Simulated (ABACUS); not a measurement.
## HfN: converge calculation (part 2 of 2)

The same run, continued: HfN (2 atoms in the cell); Kohn-Sham DFT of a periodic cell, PBE, GBRV ultrasoft 1.5 PBE, no spin polarisation (ABACUS 3.10.1); cutoff 544.23 eV, 6×6×6 k-mesh, fermi-dirac of 0.1 eV. The structure derives from an entry of the Crystallography Open Database. It belongs to a series of runs on one base structure; here: pseudo_rcut = 12. The settings are looser than a standard set-up, so the numbers are not reference values.

Geometry of the input (Å; fractional positions):
```
0.0000  2.2560  2.2560
2.2560  0.0000  2.2560
2.2560  2.2560  0.0000
Hf -0.0098  0.0050  -0.0000
N  0.4972  0.5061  0.4996
```

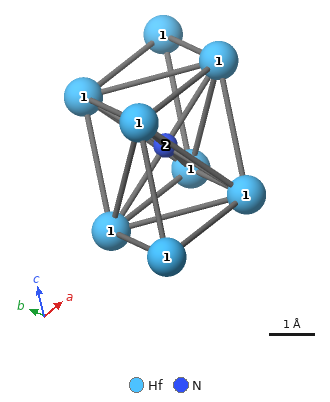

The structure (ball-and-stick view of the cell of the calculation, seen slightly off an axis; atoms are numbered from 1 in the order of the input). An atom can appear more than once, as a periodic image.

### Output, continued
```
 Density error is 1.5887777205
                          Error Threshold = 0.01
----------------------------------------------------------
     Energy           Rydberg                 eV
----------------------------------------------------------
 E_KohnSham     -178.8938063520      -2433.9751032964
 E_Harris       -183.9956891114      -2503.3897793515
 E_Fermi        1.5092818985         20.5348337080
----------------------------------------------------------

 PW ALGORITHM --------------- ION=   1  ELEC=   2--------------------------------

 Density error is 0.832771527804
                          Error Threshold = 0.00934575129706
----------------------------------------------------------
     Energy           Rydberg                 eV
----------------------------------------------------------
 E_KohnSham     -179.1478866911      -2437.4320436567
 E_Harris       -180.8848422413      -2461.0645363131
 E_Fermi        1.4338126452         19.5080218392
----------------------------------------------------------

 PW ALGORITHM --------------- ION=   1  ELEC=   3--------------------------------

 Density error is 0.060998694378
                          Error Threshold = 0.0048986560459
----------------------------------------------------------
     Energy           Rydberg                 eV
----------------------------------------------------------
 E_KohnSham     -179.3483816930      -2440.1599181037
 E_Harris       -179.5679943599      -2443.1479017267
 E_Fermi        1.4193095837         19.3106975647
----------------------------------------------------------

 PW ALGORITHM --------------- ION=   1  ELEC=   4--------------------------------

 Density error is 0.000483701944478
                          Error Threshold = 0.000358815849282
----------------------------------------------------------
     Energy           Rydberg                 eV
----------------------------------------------------------
 E_KohnSham     -179.3595003662      -2440.3111954137
 E_Harris       -179.4201961549      -2441.1370039844
 E_Fermi        1.4084708834         19.1632294809
----------------------------------------------------------

 PW ALGORITHM --------------- ION=   1  ELEC=   5--------------------------------

 Density error is 3.71618330916e-05
                          Error Threshold = 2.84530555575e-06
----------------------------------------------------------
     Energy           Rydberg                 eV
----------------------------------------------------------
 E_KohnSham     -179.3596025806      -2440.3125861114
 E_Harris       -179.3398243170      -2440.0434890306
 E_Fermi        1.4061071493         19.1310692287
----------------------------------------------------------

 PW ALGORITHM --------------- ION=   1  ELEC=   6--------------------------------

 Density error is 2.49992248899e-07
                          Error Threshold = 2.18599018186e-07
----------------------------------------------------------
     Energy           Rydberg                 eV
----------------------------------------------------------
 E_KohnSham     -179.3596102192      -2440.3126900403
 E_Harris       -179.3598057432      -2440.3153502807
 E_Fermi        1.4067756540         19.1401647024
----------------------------------------------------------

 PW ALGORITHM --------------- ION=   1  ELEC=   7--------------------------------

 Density error is 5.19718109141e-08
                          Error Threshold = 1.47054264058e-09
----------------------------------------------------------
     Energy           Rydberg                 eV
----------------------------------------------------------
 E_KohnSham     -179.3596102940      -2440.3126910581
 E_Harris       -179.3593067365      -2440.3085609466
 E_Fermi        1.4067461988         19.1397639437
----------------------------------------------------------

 PW ALGORITHM --------------- ION=   1  ELEC=   8--------------------------------

 Density error is 1.17502216633e-09
                          Error Threshold = 3.05716534789e-10
----------------------------------------------------------
     Energy           Rydberg                 eV
----------------------------------------------------------
 E_KohnSham     -179.3596102993      -2440.3126911305
 E_KS(sigma->0) -179.3592532345      -2440.3078330142
 E_Harris       -179.3596021893      -2440.3125807877
 E_band         -4.3502590058        -59.1883102552
 E_one_elec     -5.0220440279        -68.3284143862
 E_Hartree      13.2338367958        180.0555868249
 E_xc           -81.3620552405       -1106.9875522620
 E_Ewald        -106.2086336971      -1445.0425950747
 E_entropy(-TS) -0.0007141297        -0.0097162325
 E_descf        0.0000000000         0.0000000000
 E_exx          0.0000000000         0.0000000000
 E_Fermi        1.4067601523         19.1399537905
----------------------------------------------------------

 charge density convergence is achieved
 final etot is -2440.3126911 eV
 EFERMI = 19.139953791 eV

 STATE ENERGY(eV) AND OCCUPATIONS    NSPIN == 1
 1/28 kpoint (Cartesian) = 0.0000 0.0000 0.0000 (645 pws)
       1       -43.7185     0.00925926
       2       -12.1201     0.00925926
       3       -12.1199     0.00925926
       4       -12.1196     0.00925926
       5        1.46096     0.00925926
       6        15.9333     0.00925926
       7        15.9348     0.00925926
       8        15.9371     0.00925926
       9        18.6287     0.00920384
      10        18.6390     0.00919786
      11        18.6407     0.00919683
      12        20.8189    4.73375e-10
      13        20.9666    1.08084e-10

 2/28 kpoint (Cartesian) = -0.036939 0.036939 0.036939 (655 pws)
       1       -43.7030      0.0185185
       2       -12.3834      0.0185185
       3       -12.1422      0.0185185
       4       -12.1421      0.0185185
       5        2.06744      0.0185185
       6        13.9144      0.0185185
       7        14.7326      0.0185185
       8        14.7365      0.0185185
       9        19.0870      0.0116549
      10        19.4564    0.000750622
      11        19.4626    0.000707213
      12        22.4613    6.96915e-17
      13        22.7684    3.23233e-18

 3/28 kpoint (Cartesian) = -0.073877 0.073877 0.073877 (658 pws)
       1       -43.6718      0.0185185
       2       -12.8695      0.0185185
       3       -12.1861      0.0185185
       4       -12.1859      0.0185185
       5        3.39908      0.0185185
       6        11.2758      0.0185185
       7        13.2945      0.0185185
       8        13.2965      0.0185185
       9        20.3145    1.46692e-07
      10        21.3571    4.35246e-12
      11        21.3602    4.22018e-12
      12        24.3820    3.17610e-25
      13        25.9167    6.86174e-32

 4/28 kpoint (Cartesian) = -0.11082 0.11082 0.11082 (652 pws)
       1       -43.6561     0.00925926
       2       -13.0961     0.00925926
       3       -12.2073     0.00925926
       4       -12.2072     0.00925926
       5        4.20618     0.00925926
       6        10.0570     0.00925926
       7        12.7609     0.00925926
       8        12.7624     0.00925926
       9        22.2724    2.30458e-16
      10        22.7123    2.83203e-18
      11        22.7138    2.79081e-18
      12        23.3960    3.04045e-21
      13        27.8759    1.06388e-40

 5/28 kpoint (Cartesian) = 0.036939 -0.036939 0.036939 (655 pws)
       1       -43.7030      0.0185185
       2       -12.3834      0.0185185
       3       -12.1424      0.0185185
       4       -12.1420      0.0185185
       5        2.06761      0.0185185
       6        13.9108      0.0185185
       7        14.7335      0.0185185
       8        14.7428      0.0185185
       9        19.0791      0.0119929
      10        19.4571    0.000745175
      11        19.4632    0.000702840
      12        22.4579    7.20937e-17
      13        22.7672    3.26955e-18

 6/28 kpoint (Cartesian) = 0.0000 0.0000 0.073877 (665 pws)
       1       -43.6978      0.0185185
       2       -12.3642      0.0185185
       3       -12.1997      0.0185185
       4       -12.1994      0.0185185
       5        2.16788      0.0185185
       6        13.0952      0.0185185
       7        15.2876      0.0185185
       8        15.2911      0.0185185
       9        17.4295      0.0185185
      10        20.6276    6.40950e-09
      11        20.6370    5.83527e-09
      12        21.4261    2.18344e-12
      13        21.4813    1.25713e-12

[... levels at 22 further k points ...]

------------------------------------------------------------------------------------------
 TOTAL-FORCE (eV/Angstrom)
------------------------------------------------------------------------------------------
                       Hf1         0.0203376273         0.1861834053         0.2297483529
                        N1        -0.0203376273        -0.1861834053        -0.2297483529
------------------------------------------------------------------------------------------

----------------------------------------------------------------
 TOTAL-STRESS (KBAR)
----------------------------------------------------------------
        49.0838703871         0.0089969693         0.0105910564
         0.0089969693        50.0698876073         0.0966561890
         0.0105910564         0.0966561890        50.5892293804
----------------------------------------------------------------
 TOTAL-PRESSURE: 49.914329 KBAR

 --------------------------------------------
 !FINAL_ETOT_IS -2440.3126911304871101 eV
 --------------------------------------------
```

### Standard output
```
ABACUS v3.10.1

               Atomic-orbital Based Ab-initio Computation at UStc

%%%%%%%%%%%%%%%%%%%%%%%%%%%%%%%%%%%%%%%%%%%%%%%%%%%%%%%%%%%%%%%%%%%%%%%%%%%%%%%%%%%%%%%%%%%%%%%%%%%%%%%%%
 Warning: the number of valence electrons in pseudopotential > 4 for Hf: [Xe] 4f14 5d2 6s2
 Pseudopotentials with additional electrons can yield (more) accurate outcomes, but may be less efficient.
 If you're confident that your chosen pseudopotential is appropriate, you can safely ignore this warning.
%%%%%%%%%%%%%%%%%%%%%%%%%%%%%%%%%%%%%%%%%%%%%%%%%%%%%%%%%%%%%%%%%%%%%%%%%%%%%%%%%%%%%%%%%%%%%%%%%%%%%%%%%

 UNIFORM GRID DIM        : 25 * 25 * 25
 UNIFORM GRID DIM(BIG)   : 36 * 36 * 36
 UNIFORM GRID DIM(DENSE) : 36 * 36 * 36
 ---------------------------------------------------------
 Self-consistent calculations for electrons
 ---------------------------------------------------------
 SPIN    KPOINTS         PROCESSORS  THREADS
 1       112             4           4
 ---------------------------------------------------------
 Use plane wave basis
 ---------------------------------------------------------
 ELEMENT NATOM       XC
 Hf      1
 N       1
 ---------------------------------------------------------
 Initial plane wave basis and FFT box
 ---------------------------------------------------------
 -------------------------------------------
 SELF-CONSISTENT :
 -------------------------------------------
 START CHARGE      : atomic
 ITER       ETOT/eV          EDIFF/eV         DRHO
 DA1     -2.43397510e+03   0.00000000e+00   1.5888e+00
 DA2     -2.43743204e+03  -3.45694036e+00   8.3277e-01
 DA3     -2.44015992e+03  -2.72787445e+00   6.0999e-02
 DA4     -2.44031120e+03  -1.51277310e-01   4.8370e-04
 DA5     -2.44031259e+03  -1.39069761e-03   3.7162e-05
 DA6     -2.44031269e+03  -1.03928967e-04   2.4999e-07
 DA7     -2.44031269e+03  -1.01778238e-06   5.1972e-08
 DA8     -2.44031269e+03  -7.23843012e-08   1.1750e-09
----------------------------------------------------------------
 TOTAL-STRESS (KBAR)
----------------------------------------------------------------
        49.0838703871         0.0089969693         0.0105910564
         0.0089969693        50.0698876073         0.0966561890
         0.0105910564         0.0966561890        50.5892293804
----------------------------------------------------------------
 TOTAL-PRESSURE: 49.914329 KBAR
```

### Key numbers

- outcome: converged
- space group (tolerance 0.01 Å): Imm2 (44)
- electrons treated: 17
- free energy: −2440.3127 eV
- Fermi energy: 19.140 eV
- gap on the k-point mesh: none (metallic)
- pressure: 4.99 GPa
- largest force (length of the vector): 0.296 eV/Å
- hardware: 4 threads of AMD EPYC (Zen 5), 16 GiB of memory available, shared host

### Remarks

Settings noted for this run: pseudo_rcut = 12. The settings depart from the standard set-up of this series, which can bear on the numbers. Spin–orbit coupling is left out, which matters for Hf. The cell holds an odd number of electrons but the run has no spin polarisation.
